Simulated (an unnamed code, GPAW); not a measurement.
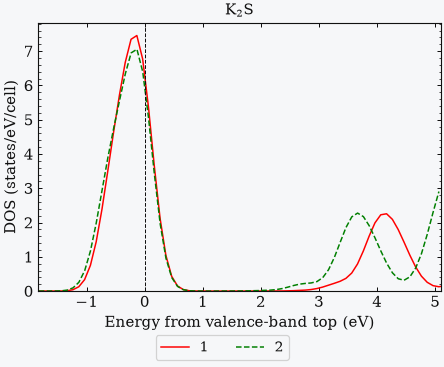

Total densities of states of antifluorite-type K₂S, space group Fm-3m, 3 atoms in the primitive cell (cubic a = 7.414 Å), by two methods on the same cell. The DOS curves are built from the levels of the k mesh with Gaussians 0.55 eV wide, which also blur the band edges; ripples of that width can come from the mesh. Each is counted from its own valence-band top.

Which curve is which? The methods: LDA (unnamed-code LAPW), r2SCAN (GPAW).

1 is r2SCAN (GPAW); 2 is LDA (unnamed-code LAPW). r2SCAN (GPAW) gives a gap of 2.75 eV and LDA (unnamed-code LAPW) gives a gap of 2.10 eV.

Settings. r2SCAN (GPAW): GPAW PAW data sets (gpaw-data 1.2.1), no spin polarisation, no spin-orbit coupling, 6×6×6 k mesh, 600 eV cutoff, Fermi-Dirac smearing of 0.05 eV (GPAW). LDA (unnamed-code LAPW): all-electron LAPW, no spin polarisation, no spin-orbit coupling, 6×6×6 k mesh, Fermi-Dirac smearing of 0.05 eV (unnamed code).

Gaps are the smallest over all k points computed. The two runs differ in program as well. LDA, GGA and most meta-GGA functionals understate gaps. The cell is a database's computed one. r2SCAN (GPAW): the PAW data sets were made with another functional.

Wall time with 3 atoms in the input: LDA band structure in the unnamed code, 4.1 s on 2 threads of Intel Xeon Platinum 8375C (Ice Lake). Time covers all that its run computed. The hosts were shared, so the times are rough. The unnamed code was a development build.
